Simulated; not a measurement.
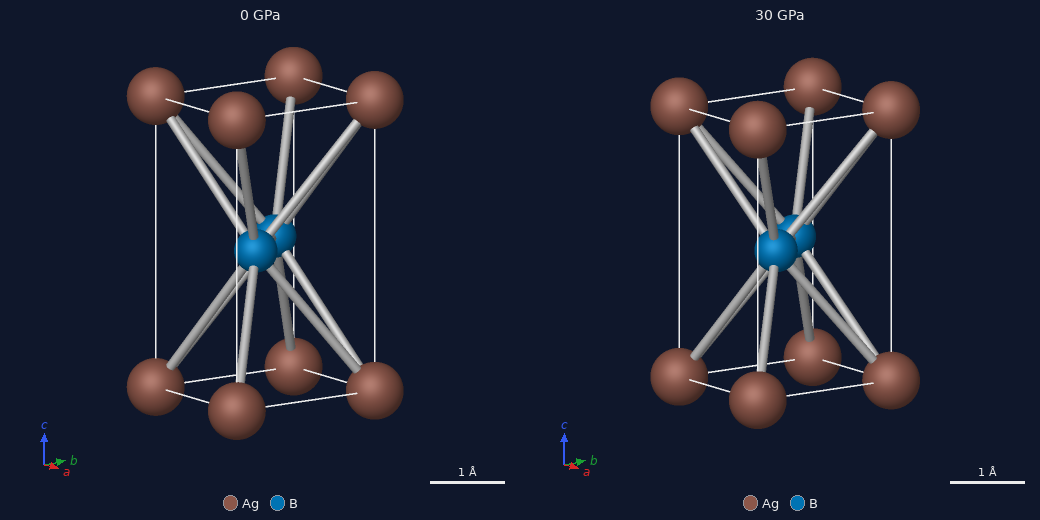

AgB₂, AlB₂ type, space group P6/mmm (No. 191), relaxed (cell and atoms) under a series of hydrostatic pressures; the conventional cell is drawn at the lowest and the highest, to one scale (sticks follow a distance rule). The start was a structure as deposited in the Crystallography Open Database.

Alike in all runs: unnamed code; functional PBEsol; potentials built-in PAW; cutoff 420 eV; k mesh 10 × 10 × 8 on the run's cell of 3 atoms; occupations fermi-dirac, width 0.05 eV; no spin polarisation; no spin-orbit coupling.

| pressure (GPa) | volume (Å³/atom) | a (Å) | c (Å) |
| --- | --- | --- | --- |
| 0.0 | 10.327 | 3.002 | 3.969 |
| 2.0 | 10.198 | 2.994 | 3.941 |
| 5.0 | 10.021 | 2.982 | 3.904 |
| 10.0 | 9.760 | 2.963 | 3.850 |
| 20.0 | ? | ? | ? |
| 30.0 | 8.981 | 2.903 | 3.691 |

Question: What equation of state do the given rows imply, and what volume does it predict for the missing row?

Answer: The fit gives V0 = 10.33 Å³/atom, B0 = 156 GPa and B0′ = 4.6, which puts the volume at 20.0 GPa at 9.33 Å³/atom. The run gave volume 9.328 Å³/atom; a 2.931 Å; c 3.761 Å.

Question: Which axis yields most up to 30 GPa?

Answer: The c axis: a −3.3 %, c −7.0 %, against −13.0 % in volume.

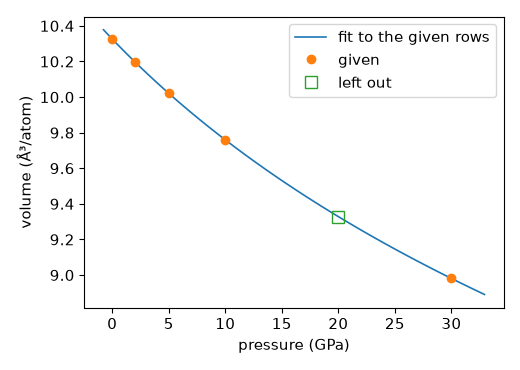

Volume against pressure, with the fit. The structure was kept in its own symmetry, so a change to another phase within this range wouldn't be seen.

Caveat: the plane-wave basis is chosen anew once the cell has moved, so the energies of steps on either side of that aren't comparable.

Cost: 6 timed runs behind this (PBEsol cell relaxation; inputs of 3 atoms) needed 9.7 to 13 s of wall time each (median 11 s), on 2 threads of Arm Neoverse V2. Launch command: `dft run input.yaml --threads 2 --pin off --max-ram 5632MiB --backend cpu --events-out ev --progress --plain --runs-dir out`. The hosts were shared, so the times are rough. The program was a development build.
